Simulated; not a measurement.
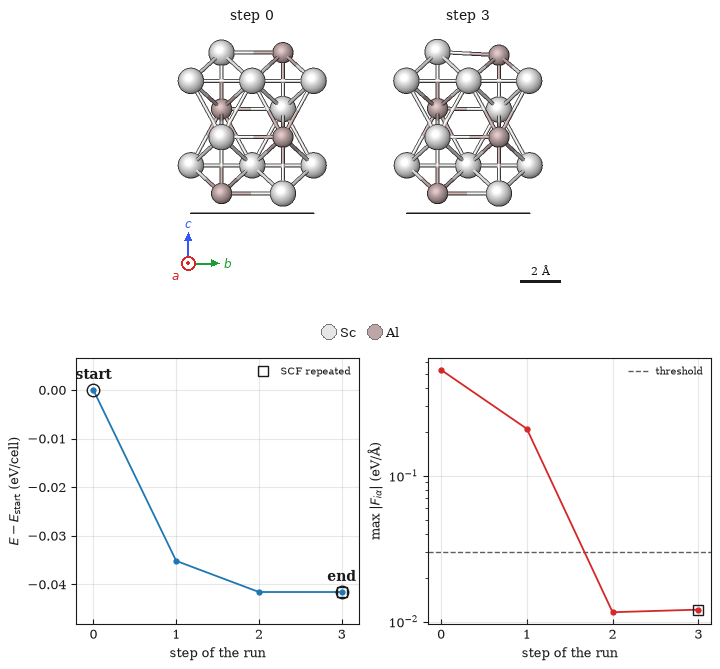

First and last geometry of a constrained relaxation of a slab of composition Sc2Al (cut from the P6_3/mmc phase), with the history of the run. Style: ball-and-stick. Shown: the 2 × 1 repeat of the cell, outlined in the plane, without the vacuum, along the a axis.

Case: clean slab, lower half held. The slab is the (1 0 0) face of Sc2Al. 6 atoms are held fixed.

Level of theory: DFT PBE, scalar-relativistic, plane waves, PAW. (plane-wave cutoff 420 eV; k-point mesh 6 × 5 × 1; occupations gaussian; smearing width 0.1 eV; no spin polarisation; dipole correction; atoms relaxed in a fixed cell; force threshold 0.03 eV/Å; at most 70 steps)

### Did the run converge, and what did it change?

It converged. The largest move is that of an Al atom, 0.13 Å along the normal (−c). Largest moves by element: Al 0.13 Å, Sc 0.04 Å. The cell doesn't change. Near-neighbour distances that change, for instance: Al–Sc 2.828 → 2.725 Å, Al–Sc 3.220 → 3.154 Å, Sc–Sc 3.080 → 3.128 Å, Sc–Sc 3.080 → 3.032 Å. Over 2 accepted moves (3 points after the start) the energy falls by 41.5 meV per cell of the calculation. The largest force component left free by the constraints goes from 0.53 to 0.012 eV/Å. 1 step only repeated the SCF at the same geometry. The run took 3.6 min on 2 threads of Intel(R) Xeon(R) Processor @ 2.50GHz (Skylake/Cascade Lake), with other jobs on the host, peak memory 1.2 GiB.
